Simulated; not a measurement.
Take the following structure.

```
Ga N
1.0
     3.01968    0.00000    0.00000
     0.00000    4.27047    0.00000
     0.00000    0.00000    3.01968
Ga N
2 2
Cartesian
  0.0000 2.1352 2.8075
  1.5098 0.0000 1.2977
  1.5098 2.1352 1.5098
  0.0000 0.0000 0.0000
```

### What crystal do these data define?

The formula is GaN. It takes space group Imm2 (No. 44) on a body-centred orthorhombic lattice. With Z = 2, the cell contains 2 Ga, 2 N. The polyhedra are GaN6 octahedra; they share corners and edges. Ga bonds to six N in a distorted octahedral arrangement at 1.99 to 2.29 Å. The neighbours of N are six Ga in a distorted octahedral arrangement at 1.99 to 2.29 Å. The bonds build a three-dimensional framework.

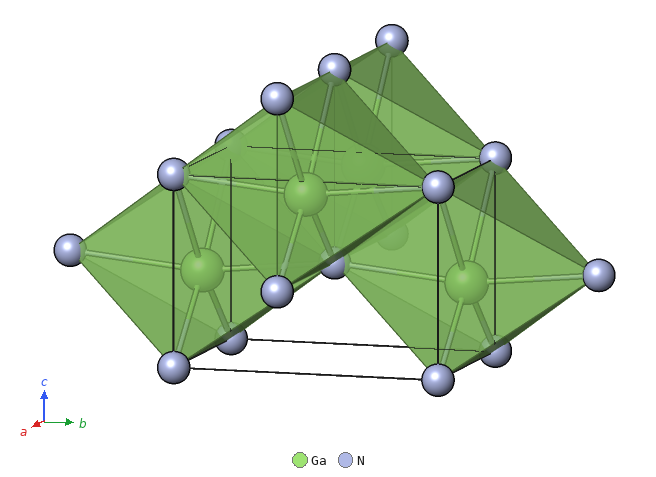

An orthographic polyhedral view of the structure, slightly off an axis. The conventional unit cell is outlined; an atom on or near a face, edge or corner is repeated at each equivalent position. A few atoms beyond the faces are included. Colours: gallium green, nitrogen light blue.

Provenance: a structure listed in the Materials Project. The cell was then strained or its atoms displaced on purpose. The program was used for an electronic-structure calculation on it.

Time and hardware: the PBEsol single point behind this (2 atoms in its input) took 5.2 s (wall time) on one thread (processor not recorded). Command: `dft run input.yaml --threads 1 --pin off --max-ram 1228MiB --backend cpu --events-out ev --progress --plain --runs-dir out`. The program was a development build.
